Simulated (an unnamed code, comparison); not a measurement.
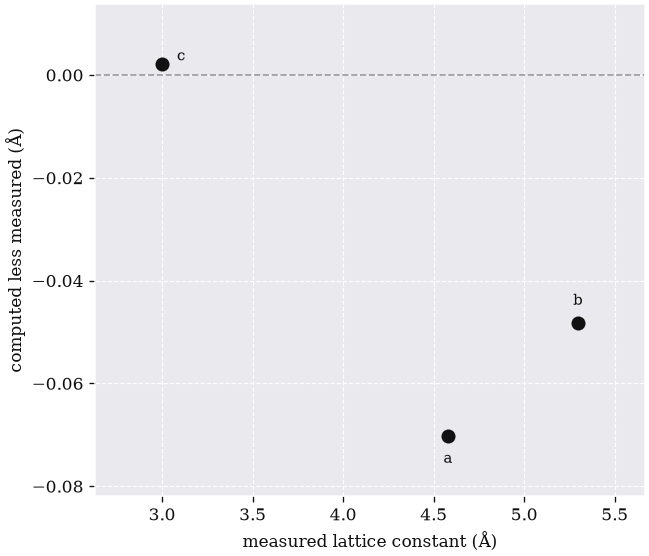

How it was computed, with the unnamed code: density functional and related methods for the ideal system with static nuclei, beside a published experiment.

- method: r2SCAN
- wave cutoff: 500 eV
- k mesh: 8x8x12

Figure. Comparison of calculated and measured values of the lattice constant for FeB₄ (orthorhombic Pnnm), space group Pnnm (No. 58). The deviations are plotted against the measured values.

The measurement: single crystal X-ray diffraction; bulk crystal.

The mean deviation, computed less measured, is −0.039 Å and the mean absolute deviation 0.040 Å. The largest miss is that of a: 4.508 computed against 4.579 Å measured. The values, computed (measured): a 4.508 (4.579); b 5.250 (5.298); c 3.001 (2.999).

Notes kept with the whole set of runs made for this paper; some concern runs or levels that aren't shown here:
- Plain PBE (with or without D3, U or spin-orbit coupling) is not among the levels shown.

Run times: 8 of the runs behind this (unnamed code; inputs of 10 atoms) took 2.2 s to 3.3 min of wall time each (median 32 s), on 2 to 4 threads of various AMD EPYC and Intel Xeon processors. The hosts were shared, so the times are rough. The unnamed code was a development build.
